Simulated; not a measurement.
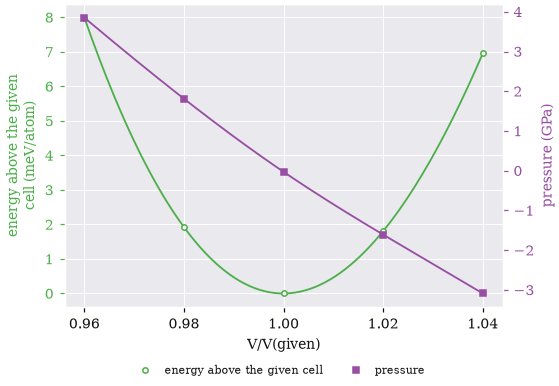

The plot gives the computed energy above the given cell and pressure against V/V(given) for CrAgS₂, space group R3m (No. 160).

Starting cell:
```
Cr Ag S
1.0
     1.71100    0.98785    6.80307
    -1.71100    0.98785    6.80307
     0.00000   -1.97570    6.80307
Cr Ag S
1 1 2
Cartesian
  0.0000 0.0000 0.0124
  0.0000 0.0000 3.1684
  0.0000 0.0000 5.5562
  0.0000 0.0000 14.9662
```

Calculation: plane-wave density functional theory, PAW datasets, Gaussian smearing 0.05 eV: equation of state, the given zero-pressure cell scaled in volume with shape and atoms relaxed (as far as symmetry leaves them free). Level: RPBE with D4, collinear spin. The state reached is ferromagnetic.

- exact exchange fraction: 0
- fraction rule: fixed
- exchange screening: 0 1/Å
- wave cutoff: 420 eV
- k mesh: 8×8×8

V(given) is 17.25 Å³/atom.

### Where is the energy above the given cell lowest, and are there other minima?

The lowest computed point is at V/V(given) 1.00 (0.00 meV/atom), and no other minimum shows.

### Read off the course of the pressure.

It falls from 3.85 GPa at V/V(given) 0.96 to −3.09 GPa at 1.04, and changes sign near 1.00.

### What does the calculation give for the bulk modulus?

86.5 GPa.

Cost: 5 of the runs behind this (inputs of 4 atoms) took 19 to 21 s of wall time each (median 20 s), on 4 threads of Arm Neoverse V2. Launch command: `dft run input.yaml --threads 4 --pin off --max-ram 8192MiB --backend cpu --events-out ev --progress --plain --runs-dir out`. The hosts were shared with other jobs. The program was a development build.
